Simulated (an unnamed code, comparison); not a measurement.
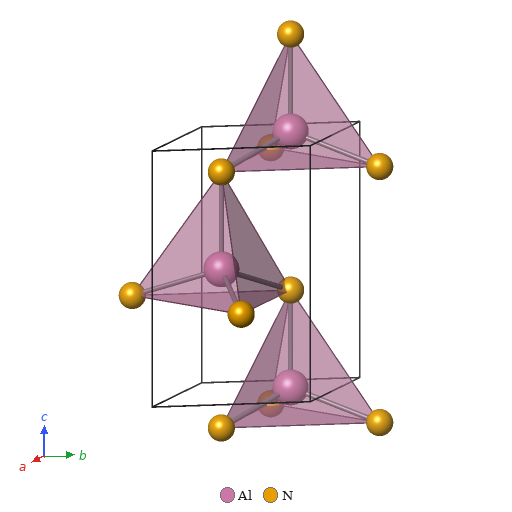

System: AlN (wurtzite), space group P6_3mc (No. 186). The picture shows the cell.

Starting cell:
```yaml
crystal:
  lattice:
    - [3.11300, 0.00000, 0.00000]
    - [-1.55650, 2.69594, 0.00000]
    - [0.00000, 0.00000, 4.98100]
  atoms:
    - { symbol: Al, position: [0.33333, 0.66667, 0.00000] }
    - { symbol: Al, position: [0.66667, 0.33333, 0.50000] }
    - { symbol: N, position: [0.33333, 0.66667, 0.38000] }
    - { symbol: N, position: [0.66667, 0.33333, 0.88000] }
```

Computed with the unnamed code: density functional and related methods for the ideal system with static nuclei, beside a published experiment.

method PBE; wave cutoff 420 eV; k mesh 9x9x6.

The measurement: Raman spectroscopy, 532 nm excitation; ceramic.

Where a cell is printed it is the start; the values come from the cell relaxed at the level named.

Predict the comparison of calculated and measured values of the phonon frequency. The cases: A1 no.1; E2 no.2; E1 no.1.

The mean deviation, computed less measured, is −21.4 cm⁻¹ and the mean absolute deviation 21.4 cm⁻¹; every computed value is too low. The values, computed (measured): A1 no.1 593.6 (613.4); E2 no.2 635.0 (657.1); E1 no.1 647.9 (670.3).

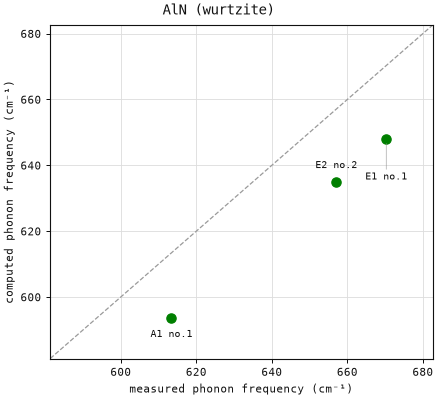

The dashed line marks perfect agreement.

Note: about the measurement of A1 no.1: pristine hot-pressed polycrystalline ceramic stabilized with Y2O3, with residual deformation distortions; same symmetry and transverse character, the only A1 optical mode of wurtzite; about the measurement of E2 no.2: pristine hot-pressed polycrystalline ceramic stabilized with Y2O3, with residual deformation distortions; the upper of the two E2 modes, matched by rank within the symmetry; about the measurement of E1 no.1: pristine hot-pressed polycrystalline ceramic stabilized with Y2O3, with residual deformation distortions; same symmetry and transverse character, the only E1 optical mode of wurtzite.

Notes kept with the whole set of runs made for this paper; some concern runs or levels that aren't shown here:
- Warning in the output of PBE, cutoff lowered to 240 eV probe on 6×6×4, PBE, cutoff lowered to 240 eV relax on 9×9×6, PBE, cutoff lowered to 240 eV tight on 9×9×6, PBE, cutoff lowered to 240 eV gamma on 9×9×6: Warning: basis.ecutwfc = 240 eV is below the records' recommended 420 eV, and the density's cutoff is lower with it unless basis.ecutrho_ratio is high enough to keep the records' density cutoff: compare with a run at a higher cutoff
- Warning in the output of PBE, coarse k mesh gamma on 3×3×2: WARN: field response: ε∞ stands inside a basis, on 6×6×4 points; the force constants stand on the 3×3×2 k-mesh, whose period is 8.65 times the interband length at k = (0.0000, 0.0000, 0.0000), direct gap 3.955 eV, under 14: take them and everything formed from them as unconverged, and compare with a denser kpoints.mp_grid
- With these PAW datasets hybrid functionals give less accurate pressures for W, Ta, Re, Os and Al, so hybrid cells of such compounds carry an extra error.
- The levels marked 'coarse k mesh' or 'cutoff lowered' are unconverged on purpose, to show what the saving costs.
- The runs used are flagged as follows: the cutoff lies below the one recommended for the datasets (PBE, cutoff lowered to 240 eV probe on 6×6×4, PBE, cutoff lowered to 240 eV relax on 9×9×6, PBE, cutoff lowered to 240 eV tight on 9×9×6, PBE, cutoff lowered to 240 eV gamma on 9×9×6); the k mesh is coarse for the response to a field (PBE, coarse k mesh gamma on 3×3×2).
- A check of the database entry that serves as start cell says: inner coordinate u about 0.002 short. It is no reference to that extent; relaxed levels don't depend on it.
- Finished on this crystal but giving none of the quantities compared: G0W0 on PBE, dielectric-dependent PBE0, Hartree-Fock.

Run times: 27 of the runs behind this (unnamed code) needed 1 s to 3.6 min of wall time each (median 11 s), on 1 to 4 threads of various AMD EPYC, Arm Neoverse and Intel Xeon processors (where recorded). For example: PBE single point (3 runs, 4 atoms), 1 to 1.8 s each on one thread; PBE+D3(BJ) cell relaxation (4 atoms), 8.7 s on 2 threads; PBE cell relaxation (6 runs, 4 atoms), 1.4 to 24 s each on one thread; PBE phonon run (3 runs), 15 s to 3.6 min each on one thread. Launch command of the longest: `dft run input.yaml --threads 1 --pin off --max-ram 2560MiB --backend cpu --events-out ev --progress --plain --runs-dir out`. This isn't a like-for-like benchmark. Some hosts were shared, and the unnamed code was a development build.
